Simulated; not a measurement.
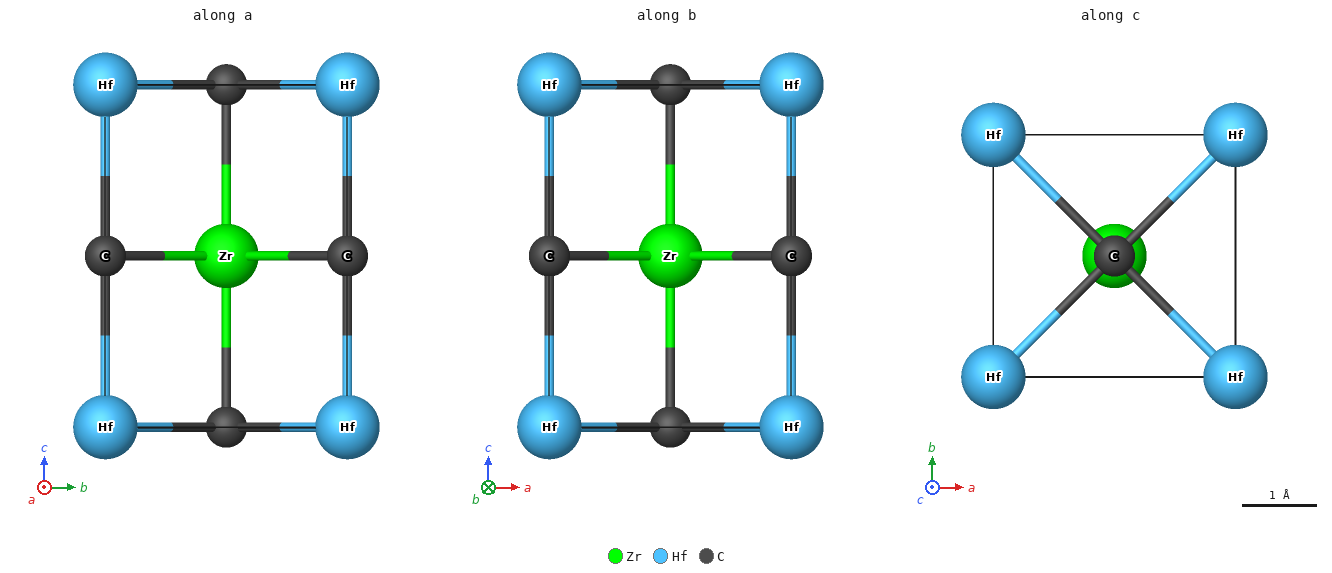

View along the a axis, along the b axis and along the c axis, drawn as a ball-and-stick model. One conventional unit cell is framed, with atoms on its boundary repeated.

Edges and angles: a = 3.309 Å, b = 3.309 Å, c = 4.680 Å, α = 90.00°, β = 90.00°, γ = 90.00°.

The composition is HfZrC₂.

> What space-group symmetry does the structure have?

P4/mmm (No. 123), with Zr on 1d, Hf on 1a, C on 1b and C on 1c.

> What does the coordination shell of Zr look like?

Each Zr has six C in an octahedral arrangement at about 2.3 Å. Some metal-metal contacts may not be counted.

> Does the bonding give isolated units, chains, sheets or a framework?

The bonds build a three-dimensional framework.

Origin of the cell: a structure listed in the Materials Project. Earlier steps of the study, as a rule a relaxation of our own, may have changed the cell and positions, so they can lie some per cent off the listed ones. The program was used for an electronic-structure calculation on it.

The PBE elastic-constant run behind this (4 atoms in its input) took 5.1 min of wall time on one thread of Arm Neoverse V1, with a peak memory of 0.97 GiB. The host was shared, so the time is rough. The program was a development build.
